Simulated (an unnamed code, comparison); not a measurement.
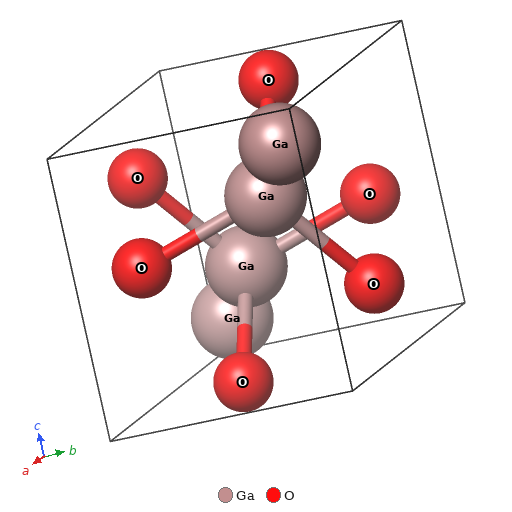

System: Ga₂O₃ (alpha, corundum), space group R-3c (No. 167). The picture shows the cell.

The given structure:
```xyz
10
Lattice="2.4997 1.4432 4.5003 -2.4997 1.4432 4.5003 0.0000 -2.8864 4.5003" Properties=species:S:1:pos:R:3 pbc="T T T"
Ga    0.0000    0.0000    4.8058
Ga    0.0000    0.0000    1.9447
Ga    0.0000    0.0000    8.6952
Ga    0.0000    0.0000   11.5563
O    -0.9869    1.4432    7.8756
O    -0.7564   -1.5763    7.8756
O     1.7433    0.1331    7.8756
O     0.9869   -1.4432    5.6254
O     0.7564    1.5763    5.6254
O    -1.7433   -0.1331    5.6254
```

Method: density functional and related methods for the ideal system with static nuclei, beside a published experiment (unnamed code).

- measurement temperature: 300 K

The measurement: infrared spectroscopic ellipsometry; epitaxial films on m-plane and c-plane sapphire.

Settings: PBE: 420 eV, k mesh 9×9×9, own relaxed cell; PBEsol: 420 eV, k mesh 6×6×6, own relaxed cell; r2SCAN: 500 eV, k mesh 6×6×6, own relaxed cell.

Where a cell is printed it is the start; the values come from the cell relaxed at the level named.

Predict the longitudinal (LO) partner of zone-centre mode A2u no. 2: LO level 2 of that symmetry counted upwards, wave vector along the dipole (c) by several levels of theory beside the measured value. The cases: PBE; PBEsol; r2SCAN.

The measured value is 702.3 ± 0.1 cm⁻¹. Nearest: r2SCAN. From nearest to farthest: r2SCAN 693.5 (−1.3 %); PBEsol 665.5 (−5.2 %); PBE 642.3 (−8.5 %) (values in cm⁻¹). All levels lie below the measurement.

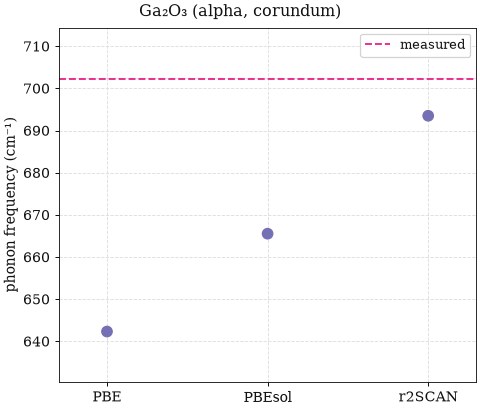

Caveats: about the measurement and the calculation: same LO level; the paper counts downwards; runs made as convergence tests (coarser mesh, lower cutoff, thinner slab) are left out here.

Notes kept with the whole set of runs made for this paper; some concern runs or levels that aren't shown here:
- Warning in the output of PBE, coarse k mesh gamma on 3×3×3: WARN: field response: ε∞ stands inside a basis, on 6×6×6 points; the force constants stand on the 3×3×3 k-mesh, whose period is 10.74 times the interband length at k = (0.0000, 0.0000, 0.0000), direct gap 2.636 eV, under 14: take them and everything formed from them as unconverged, and compare with a denser kpoints.mp_grid
- The levels marked 'coarse k mesh' or 'cutoff lowered' are unconverged on purpose, to show what the saving costs.
- The runs used are flagged as follows: the k mesh is coarse for the response to a field (PBE, coarse k mesh gamma on 3×3×3).
- A check of the database entry that serves as start cell says: measured hot, at 773 K. It is no reference to that extent; relaxed levels don't depend on it.
- Finished on this crystal but giving none of the quantities compared: PBEsol+SOC, G0W0 on PBE, dielectric-dependent PBE0, r2SCANh.

Run times: 12 of the runs behind this (unnamed code) needed 10 s to 38 min of wall time each (median 1.9 min), on 1 to 4 threads of various AMD EPYC, Arm Neoverse and Intel Xeon processors. For example: PBEsol cell relaxation (10 atoms), 10 s on 4 threads; r2SCAN cell relaxation (10 atoms), 12 s on 4 threads; PBE cell relaxation (2 runs, 10 atoms), 10 to 34 s each on 1 to 4 threads; r2SCAN phonon run, 7.7 min on 4 threads; PBEsol phonon run, 8.7 min on 4 threads; PBE phonon run (2 runs), 3.3 to 38 min each on 1 to 4 threads. Launch command of the longest: `dft run input.yaml --threads 4 --pin off --max-ram 10240MiB --backend cpu --events-out ev --progress --plain --runs-dir out`. Each time covers all that its run computed. The hosts were shared with other jobs. The unnamed code was a development build.
